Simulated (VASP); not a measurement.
Nb2O5: space group C2 (No. 5), a = 6.093 Å, b = 5.166 Å, c = 5.762 Å, α = 90.00°, β = 118.36°, γ = 90.00°. Origin: the geometry relaxed with VASP Kohn-Sham DFT of a periodic cell, PBE with D3, VASP PAW PBE potentials, recommended in VASP 6.6.1. Forms under 0.4 % of the area are left out. Forms are taken in the Laue class: a face and its opposite count as one form.

> What shape follows from the Bravais–Friedel–Donnay–Harker rule?

The forms computed, by share of the surface:

```tsv
form	faces	d (Å)	share of area (%)
{110}	4	3.720	34.3
{001}	2	5.071	31.7
{1 1 -1}	4	3.622	26.9
{2 0 -1}	2	3.041	7.1
```

Widths along a, b and c stand as 1.00 : 1.10 : 0.95.

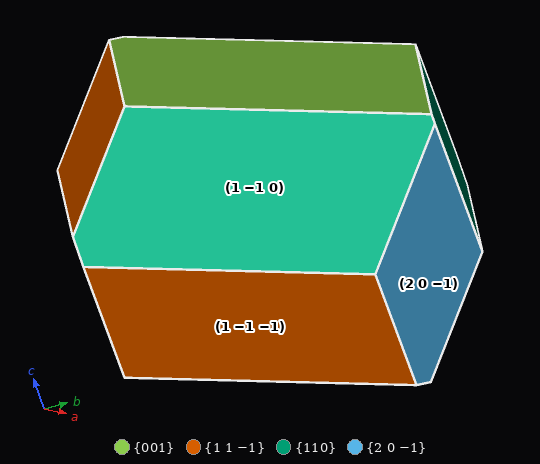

The computed shape, faces indexed. The rule is geometric and ignores bonding and growth conditions.

Time and hardware: the PBE+D3 cell relaxation behind this (7 atoms in its input) took 32 min on one MPI rank of Intel Xeon Platinum 8488C (Sapphire Rapids). Command: `mpirun -np 1 vasp_std > vasp.out`. The host was shared, so the time is rough.
